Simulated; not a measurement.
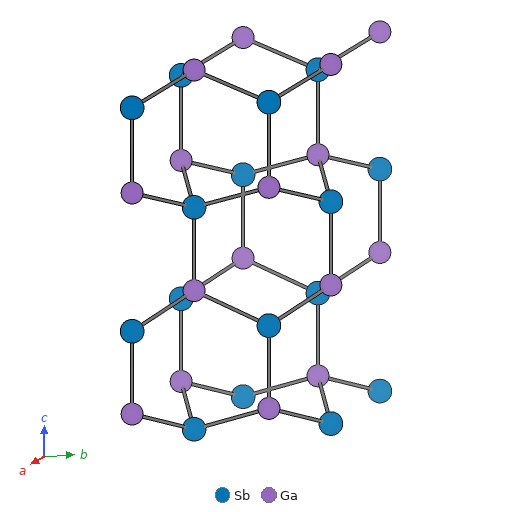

System: Na on a slab of content GaSb. The picture shows the clean slab (repeated in the plane, vacuum cut away).

Structure:
```
CELL_PARAMETERS angstrom
4.30510 0.00000 0.00000
-2.15260 3.72830 0.00000
0.00000 0.00000 28.54680
ATOMIC_POSITIONS crystal
Sb 0.33333 0.66667 0.29776
Ga 0.66667 0.33333 0.32913
Sb 0.66667 0.33333 0.42213
Ga 0.33333 0.66667 0.45350
Sb 0.33333 0.66667 0.54718
Ga 0.66667 0.33333 0.57753
Sb 0.66667 0.33333 0.67323
Ga 0.33333 0.66667 0.70136
```

How it was computed, with an electronic-structure code: adsorption at several starting sites on a slab cut from the named crystal, one adsorbate a surface cell, the lower planes held, the adsorption energy counts from the clean slab and the free, spin-polarised adsorbate, negative where bound, plane waves with PAW datasets, Γ-centred k mesh. Level: PBEsol, no spin polarisation.

| setting | value |
| --- | --- |
| crystal formula | GaSb |
| crystal space group number | 186 |
| Miller index h | 0 |
| Miller index k | 0 |
| Miller index l | 1 |
| top plane | Ga |
| bottom plane | Sb |
| planes | 8 |
| surface cell | (1, 1) |
| slab thickness as cut | 11.55 Å |
| vacuum | 17 Å |
| surface area | 16.05 Å² |
| wave cutoff | 420 eV |
| k mesh | 9×9×1 |
| occupations | Gaussian |
| smearing width | 0.1 eV |
| boundary | dipole corrected |
| adsorbate | Na |

Sites are named by a rule of distances and placed in fractions of the cell vectors a and b; the slab's top layers relax too; key: 1 = top site at (0.33, 0.67); 2 = hollow site at (0.00, 0.00).

What does the calculation give for the adsorption energy of each starting site?

Among these starts the lowest is no. 2, at −1.914 eV; no. 1 is 0.563 eV higher.

```json
{"starting site": "no. 1", "adsorption energy (eV)": "-1.351", "height over highest slab atom (Å)": "2.879", "dipole change (e Å)": "0.072"}
{"starting site": "no. 2", "adsorption energy (eV)": "-1.914", "height over highest slab atom (Å)": "1.623", "dipole change (e Å)": "0.081"}
```

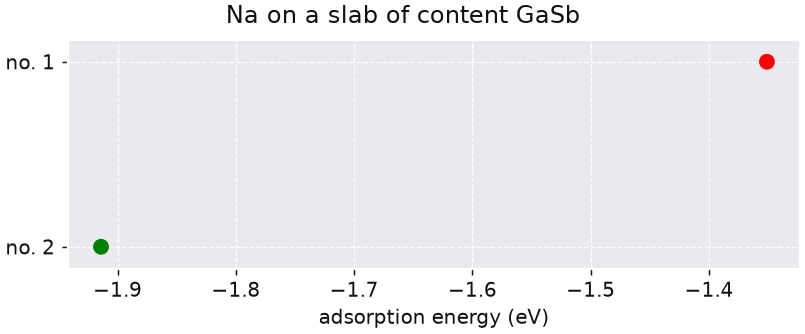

Keep in mind: open-shell adsorbate run without spin; xc potential rough in thin density.

Run times: 3 timed runs behind this (PBEsol relaxation; inputs of 8 to 9 atoms) took 2.5 to 3.5 min of wall time each, on 2 threads of Intel Xeon at 2.5 GHz (Skylake/Cascade Lake). Launch command: `dft run input.yaml --threads 2 --pin off --max-ram 5120MiB --backend cpu --events-out ev --progress --plain --runs-dir out`. The hosts were shared, and the program was a development build.
